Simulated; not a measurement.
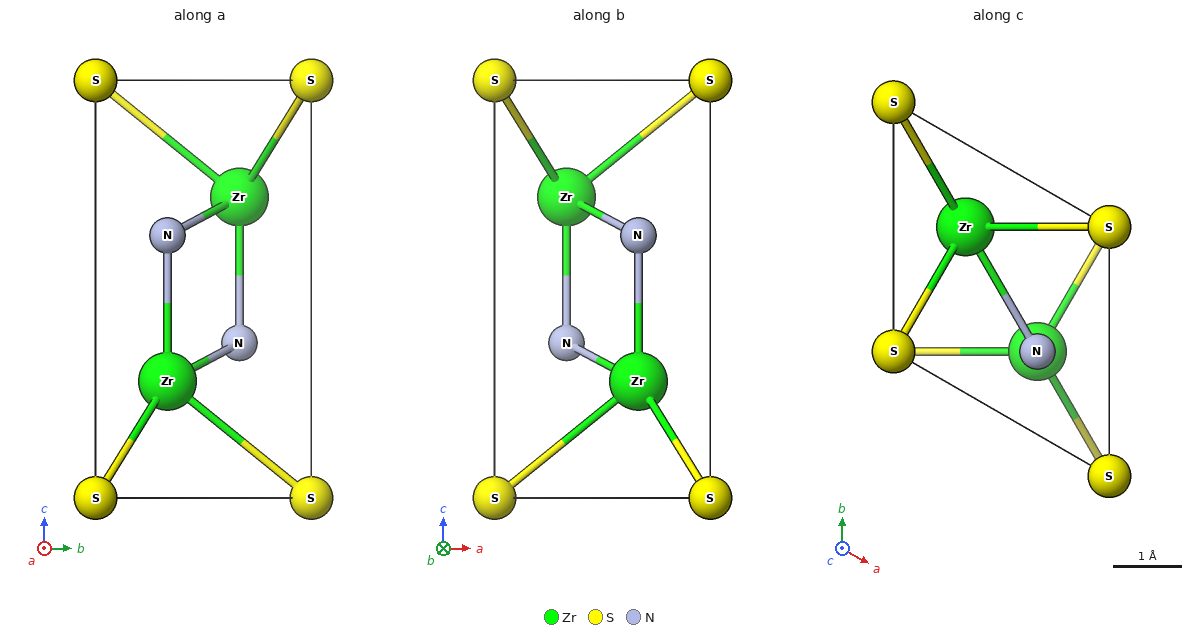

The figure gives a ball-and-stick picture of the atoms, viewed along the a axis, along the b axis and along the c axis. The wireframe shows the conventional unit cell.

Size of the cell: a = 3.713 Å, b = 3.713 Å, c = 6.220 Å, α = 90.00°, β = 90.00°, γ = 120.00°.

Sticks mark N–Zr up to 2.74 Å, S–Zr up to 3.48 Å (cut-off distances).

The composition is Zr₂SN₂.

**What is the Hermann-Mauguin symbol of the space group?**

P-3m1 (No. 164), with Zr on 2d, S on 1a and N on 2d.

**In how many dimensions do the bonds extend?**

The bonds build a three-dimensional framework.

Starting structure: a structure as deposited in the Crystallography Open Database. The cell was then strained or its atoms displaced on purpose. It was run through an electronic-structure code as a DFT input.

At this level of theory the cell isn't at rest (stretched, at -6 GPa and force components up to 2.6 eV/Å), so its distances can differ from those at equilibrium, the more so the softer the solid.

Timing: the PBE single point behind this (5 atoms in its input) took 5.7 s of wall time on one thread (processor not recorded). The program was a development build.
